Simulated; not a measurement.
## Run report: C4HSi4, geometry relaxation (part 1 of 4)

System: C4HSi4 (slab, 9 atoms in the cell).
Method: DFT PBEsol, scalar-relativistic, plane waves, PAW, spin-polarised.

The structure derives from an entry of the Crystallography Open Database. The input holds or restrains some coordinates. It belongs to a series of runs on one base structure; here: H put at a top Si site.

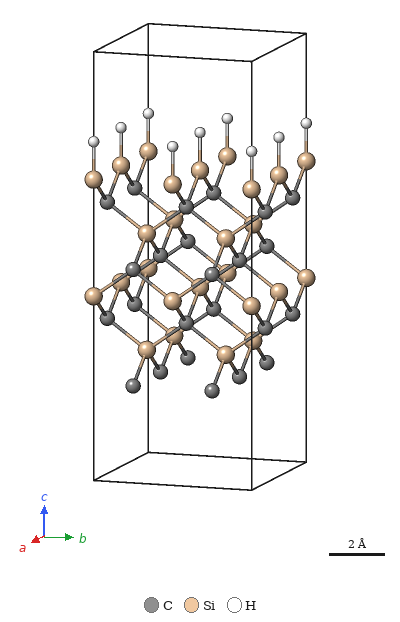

**Figure 1.** The starting structure (ball-and-stick view of the 2 × 2 repeat of the cell, with the vacuum cut short, seen slightly off an axis). An atom can appear more than once, as a periodic image. Near neighbours in the periodic cell (some may lie outside the picture): C has 2 Si at 1.89 Å; Si has 4 C at 1.88 to 1.89 Å; C has 4 Si at 1.88 to 1.90 Å; Si has 2 C at 1.90 Å and 1 H at 1.42 Å; H has 1 Si at 1.42 Å.

**Summary**

```csv
quantity,value
outcome,converged under the restraints of the input
electrons treated,33
free energy,−3484.8590 eV
"work function, top face",3.60 eV
"work function, bottom face",6.74 eV
Fermi energy,0.144 eV
gap on the k-point mesh,none (metallic)
net moment of the cell,0.79 μB
integrated absolute moment,0.82 μB
final volume,252.67 Å³
work function (upper face),3.60 eV
"largest force (length of the vector) at the end, held atoms and coordinates included",2.451 eV/Å
hardware,"2 threads of Intel Xeon (Granite Rapids), 32 GiB of memory available, shared host"
wall time,3 min (CPU time 5.7 min)
peak memory,0.97 GiB
```

**Remarks**

The electronic state found may not be the lowest one. Notes on the run: the exchange-correlation potential is rough where the density is thin.

**Input**
```yaml
crystal:
  lattice:
    - [3.0806203182, 0.0, 0.0]
    - [0.0, 3.0806203182, 0.0]
    - [0.0, 0.0, 26.6241463104]
  atoms:
    - { symbol: C, position: [0.0, 0.5, 0.3192590629] }
    - { symbol: Si, position: [0.5, 0.5, 0.3601679335] }
    - { symbol: C, position: [0.5, 0.0, 0.4010768042] }
    - { symbol: Si, position: [0.0, 0.0, 0.4419856749] }
    - { symbol: C, position: [0.0, 0.5, 0.4830872637] }
    - { symbol: Si, position: [0.5, 0.5, 0.5238468577] }
    - { symbol: C, position: [0.5, 0.0, 0.564552899] }
    - { symbol: Si, position: [0.0, 0.0, 0.6062020506] }
    - { symbol: H, position: [0.0, 0.0, 0.6595370941], spin: 1.0 }
basis:
  ecutwfc: 420
kpoints:
  mp_grid: { grid: [9, 9, 1] }
hamiltonian:
  xc: pbesol
scf:
  occupations: { method: gaussian, width: 0.05 }
output:
  forces: true
  eigenvalues: true
  populations: true
  write_density: true
  write_potential: true
  elf: true
  volumetric_format: npy
magnetization:
  spin_polarized: true
relax:
  adjacent_minimum: "off"
  f_tol: 0.03
  max_steps: 70
  constraints: [{ sites: [0, 1, 2, 3] }]
efield:
  axis: 3
  dipole_correction: true
  ramp_width: 0.04
```

Command:
```bash
dft run input.yaml --threads 2 --pin off --max-ram 5120MiB --backend cpu --events-out ev --progress --plain --runs-dir out
```

**Output**
```
Engine: dft, x86_64-unknown-linux-gnu
Pseudopotentials: kind: paw
Pseudopotential: C, paw, valence charge 4, recommended cutoff 420 eV (normal), C.paw
Pseudopotential: Si, paw, valence charge 4, recommended cutoff 420 eV (normal), Si.paw
Pseudopotential: H, paw, valence charge 1, recommended cutoff 420 eV (normal), H.paw
Functional definition: PBEsol
  exchange = pbesol_x
  correlation = pbesol_c
Crystal: 9 atoms, lattice volume = 252.669 Å³
Basis set: ecut = 420 eV, 4985 PW (Γ), exchange–correlation on 48×48×360 points (8 copies of the dense FFT grid, shifted against one another)
Bands: 26, of which v1, the nominal top of the filled ones, is band 17 counted from 1 (16 counted from 0)
Symmetry: 4 space group operations
k-points: 25 of 81
Non-local potential: C, projectors of the file, l = 0: 2, l = 1: 2, l = 2: 1
Non-local potential: Si, projectors of the file, l = 0: 2, l = 1: 2, l = 2: 2
Non-local potential: H, projectors of the file, l = 0: 2, l = 1: 1
PAW form: soft (Blöchl's): semilocal exchange-correlation on the pseudo side does not see the compensation charge
PAW frozen core: C, regenerated for the run's functional, and the local potential with it (the file was generated under x = pbe(κ = 0.804, μ = 0.2195149727645171), c = pbe(β = 0.06672455060314922))
PAW frozen core: Si, regenerated for the run's functional, and the local potential with it (the file was generated under x = pbe(κ = 0.804, μ = 0.2195149727645171), c = pbe(β = 0.06672455060314922))
PAW one-centre angular grid: C, 110 points (default); XC on 64 Gauss nodes
PAW one-centre angular grid: Si, 110 points (default); XC on 64 Gauss nodes
PAW one-centre angular grid: H, 110 points (default); XC on 64 Gauss nodes
Initial density: superposition of atomic densities (neutral atoms: chi_scale 0, normalization atom)
Starting moments: Σ|m| = 1 μB on 1 of 9 sites
Initial wavefunctions: pseudopotential atomic-orbital guess
Functional: x = pbesol(κ = 0.804, μ = 0.12345679012345678), c = pbesol(β = 0.046)
```
